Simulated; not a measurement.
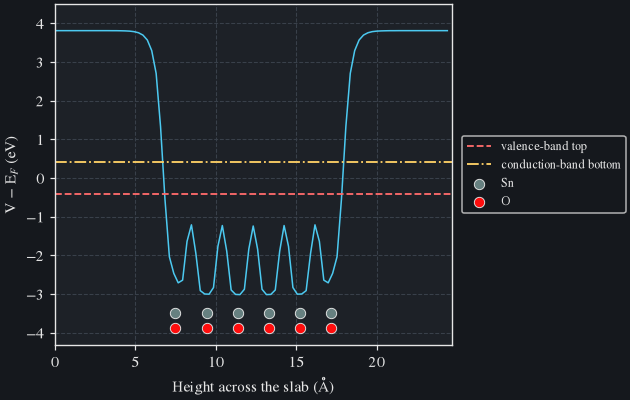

Plane-averaged electrostatic potential energy of an electron across the slab; circles at the bottom mark the heights of the atoms. System: a (100) slab cut from SnO (P4/nmm), unrelaxed, ended by SnO planes, 12 atoms in the cell. Level of theory: DFT PBE, scalar-relativistic, plane waves, PAW, no spin polarisation, 9×7×1 k mesh, 420 eV cutoff, Gaussian smearing of 0.05 eV.

From the vacuum level at the right face the ionisation potential is 4.22 eV and the electron affinity 3.39 eV; the left face gives the same. The slab's gap, their difference before rounding, is 0.83 eV. The two vacuum levels agree, so the slab has no net dipole along its normal. The outermost atoms are 9.7 Å apart, which leaves 15.0 Å of vacuum in a cell 24.7 Å high.

The atoms aren't at rest in this cell (largest force 1.1 eV/Å), so the relaxed material can differ.

Time and hardware: the PBE single point behind this (12 atoms in its input) needed 3.2 min (wall time) on one thread of Arm Neoverse N1, with a peak memory of 0.83 GiB. The host was shared with other jobs. The program was a development build.
